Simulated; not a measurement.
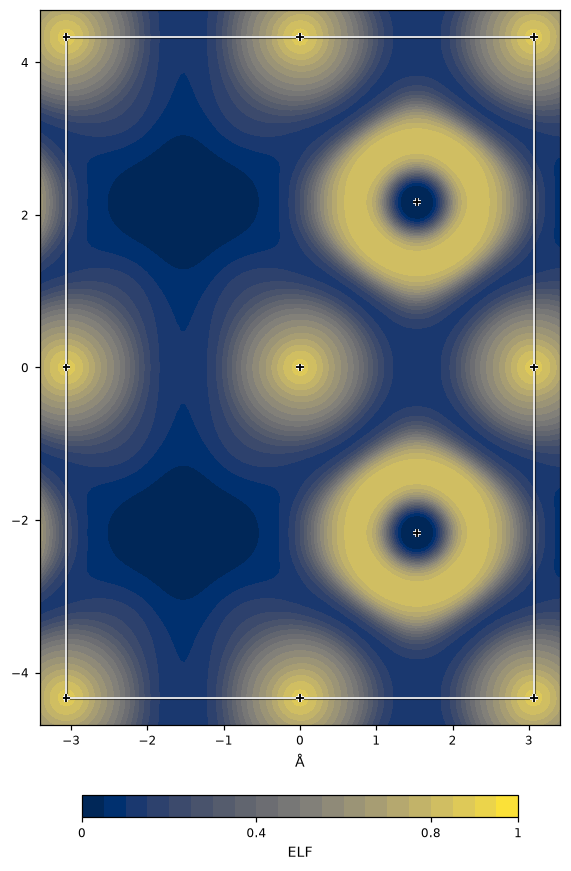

The ELF on a plane through atoms (crosses mark nuclei in the plane).

Method: DFT PBE+D3(BJ), scalar-relativistic, plane waves, PAW.

Candidates:
A. Ag₂S, a = 6.13 Å, b = 6.13 Å, c = 6.13 Å, α = 90.00°, β = 90.00°, γ = 90.00°. Space group Fm-3m; a cell that goes back to a database of computed crystals (as listed there, or changed since), not necessarily the ambient phase.
B. MoSe₂ (slab), a = 3.28 Å, b = 3.28 Å, c = 32.70 Å, α = 90.00°, β = 90.00°, γ = 120.00°. Computed without spin polarisation.

**Which system is this?**

Candidate A: Ag₂S on the (110) plane of the conventional cell, which holds Ag and S. Ag–S (2.65 Å): the ELF peaks at about 0.85 in the valence shell of S, 0.8 Å from its nucleus, and drops to about 0.15 between the two atoms.

Of two timed runs behind this (PBE+D3(BJ) cell relaxation; inputs of 3 atoms), the shorter took 29 s of wall time and the longer 55 s, on 1 to 2 threads of AMD EPYC (Zen 3) or Arm Neoverse V1. The hosts were shared with other jobs. The program was a development build.
